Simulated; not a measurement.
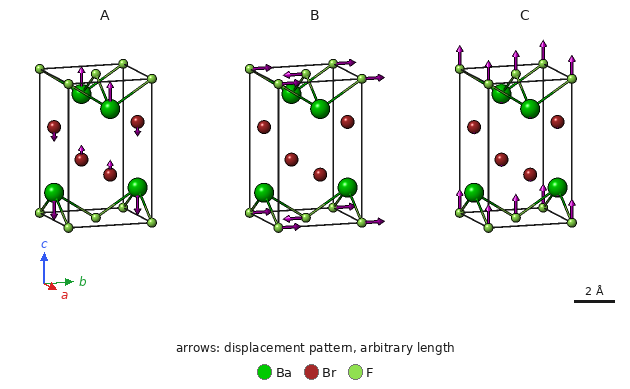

Modes of crystalline BaBrF, space group P4/nmm (No. 129), at the zone centre (one member of each degenerate set). Displacements are drawn as purple arrows; their common scale and sign are arbitrary. A ball-and-stick model of the cell of the calculation, seen slightly off an axis. Only the shorter bonds are drawn.

Computed with DFT PBEsol, scalar-relativistic, plane waves, PAW.

Frequencies are those without the non-analytic (LO–TO) term.

Q: Which are infrared-active and which Raman-active?

A: A is A₁g, Raman-active by symmetry (124 cm⁻¹). B is E_g, Raman-active by symmetry (232 cm⁻¹). C is A₂u, infrared-active by symmetry (263 cm⁻¹). The crystal has a centre of inversion, so no mode is both.

Timing: the PBEsol phonon run behind this took 36 s of wall time on 2 threads of Intel Xeon Platinum 8375C (Ice Lake), with a peak memory of 0.66 GiB. The host was shared, so the time is rough. The program was a development build.
